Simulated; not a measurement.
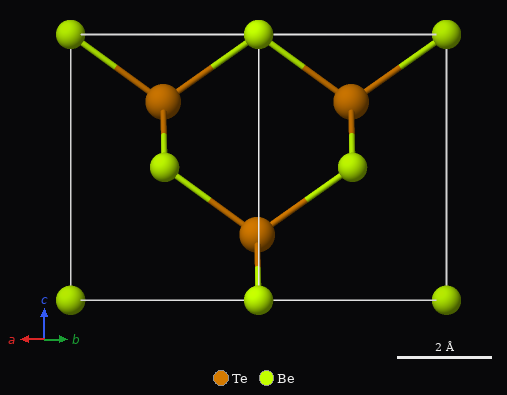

Shown here is a ball-and-stick view of the crystal, taken along [110]. The drawn cell (a repeat of the simulation cell) is outlined; an atom on or near a face, edge or corner is repeated at each equivalent position.

Unit-cell dimensions: a = 5.66 Å, b = 5.66 Å, c = 5.66 Å, α = 90.00°, β = 90.00°, γ = 90.00°.

Treated as bonds: Be–Te up to 3.01 Å (cut-off distances).

The composition is BeTe.

Describe the environment of the Te atoms.

Four Be in a tetrahedral arrangement at about 2.4 to 2.5 Å.

How far does the bonding extend?

The bonds build a three-dimensional framework.

Identify the parent structure behind the distortion.

Strictly the space group is Cm (No. 8, within 0.01 Å). It is a distorted form of a face-centred cubic structure, space group F-43m (No. 216) within 0.25 Å: zinc blende (sphalerite type).

Its origin is a structure listed in the Materials Project. Earlier steps of the study may have refined or changed the cell and positions. It was set up as input for a calculation with the program.

Timing: the revPBE single point behind this (2 atoms in its input) lasted 0.04 s of wall time on one thread (processor not recorded). Launch command: `dft run input.yaml --threads 1 --pin off --max-ram 1331MiB --backend cpu --events-out ev --progress --plain --runs-dir out`. The program was a development build.
